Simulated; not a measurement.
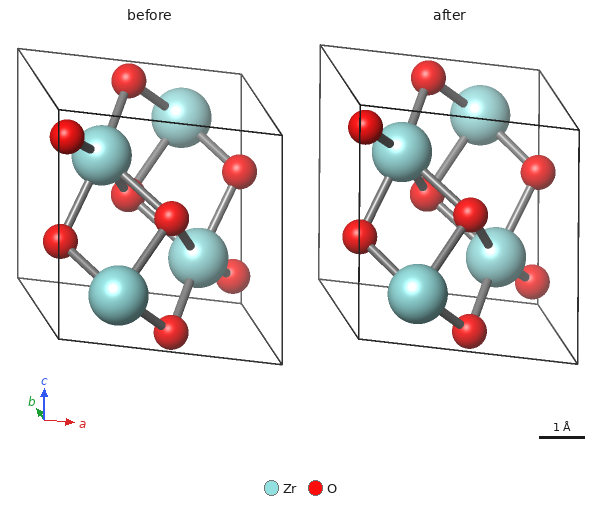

Left: a crystal of ZrO2 (built on the database structure type) at its r2SCAN-relaxed geometry. Right: the same structure after one change, at the same scale. The picture is a ball-and-stick view of the cell of the calculation, seen slightly off an axis.

The calculation used DFT, HSE06, plane waves, PAW. Set-up: plane-wave cutoff 420 eV; k-point mesh 4 × 4 × 4; occupations fixed; no spin polarisation.

Q: What distinguishes the right structure from the left one?

A: The cell is strained by +2.1 % roughly along c and −2.0 % across it (volume −1.9 %). The atoms and the free axis were relaxed with r2SCAN under that strain, and this is a single point on that geometry.

Q: And its effect?

A: Energy change: +8.6 meV per atom. Pressure: −2.5 GPa before, 2.8 GPa after. The principal stresses (compression positive) are 6.1 GPa along a, 4.9 GPa along b, −2.7 GPa roughly along c. The largest forces, 0.17 eV/Å, act on 4 Zr atoms of the calculation's cell. The forces have little in common with the displacements (cosine −0.11). The band gap goes from 5.21 to 5.43 eV. Some distances before and after: O–Zr 2.054 → 2.020 Å, O–Zr 2.163 → 2.132 to 2.165 Å, O–Zr 2.262 → 2.257 to 2.283 Å, O–Zr 2.067 → 2.052 Å. The space group stays P2_1/c (No. 14).

Of two timed runs behind this (HSE06 single point; inputs of 12 atoms), the shorter took 91 s of wall time and the longer 2 min, on one NVIDIA H100 GPU, with 2 threads of AMD EPYC 7R13 (Zen 3). The hosts were shared, and the program was a development build.
